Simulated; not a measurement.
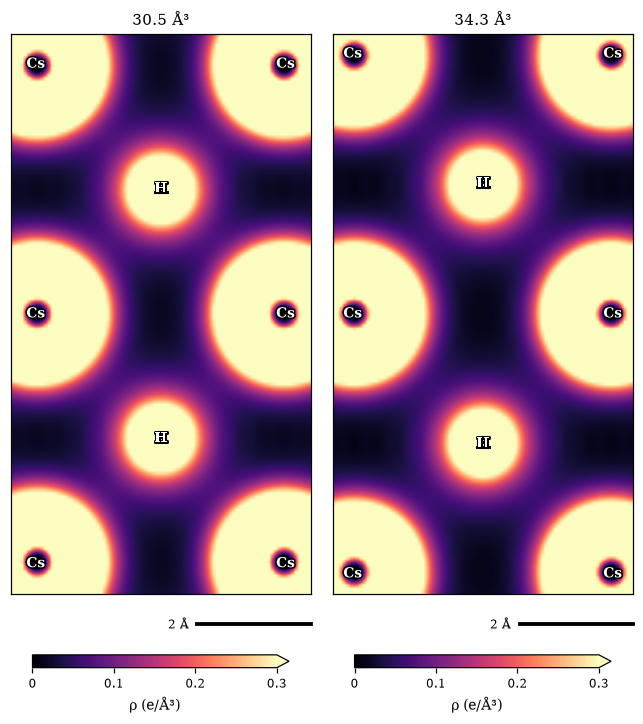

CsH. The valence pseudo-density of cells scaled evenly to different volumes (given per atom above each panel), on the (101) plane of each (indices in the axes of the cell below), at one length scale and on one colour scale.

Method: Kohn-Sham DFT of a periodic cell, PBEsol, built-in PAW.

The largest cell:

```
Cs H
1.0
     0.00000    3.25053    3.25053
     3.25053    0.00000    3.25053
     3.25053    3.25053    0.00000
Cs H
1 1
Direct
  0.00000 0.00000 0.00000
  0.50000 0.50000 0.50000
```

| volume (Å³/atom) | Cs–H contact in the plane (Å) | ρ at its midpoint (e/Å³) | pressure (GPa) | gap on the mesh (eV) | 
| --- | --- | --- | --- | --- |
| 30.46 | 3.123 | 0.110 | 0.0 | 2.34 | 
| 33.70 | 3.230 | ? | ? | ? | 
| 34.34 | 3.251 | 0.086 | −0.9 | 2.46 | 

**Estimate the missing row, and compare with the calculation.**

Over the known rows ln ρ falls by 1.92 per Å of Cs–H distance (the line through the two), which gives 0.090 e/Å³ at 3.230 Å; the calculation gives 0.090 e/Å³. For the pressure, a straight line in volume between the neighbouring rows gives −0.8 GPa; the calculation gives −0.8. For the gap on the mesh, a straight line in volume between the neighbouring rows gives 2.44 eV; the calculation gives 2.45.

Time and hardware: 3 timed runs behind this (PBEsol single point; inputs of 2 atoms) needed 0.88 to 0.97 s of wall time each, on 2 threads of Arm Neoverse V1. Launch command: `dft run input.yaml --threads 2 --pin off --max-ram 5632MiB --backend cpu --events-out ev --progress --plain --runs-dir out`. The hosts were shared with other jobs. The program was a development build.
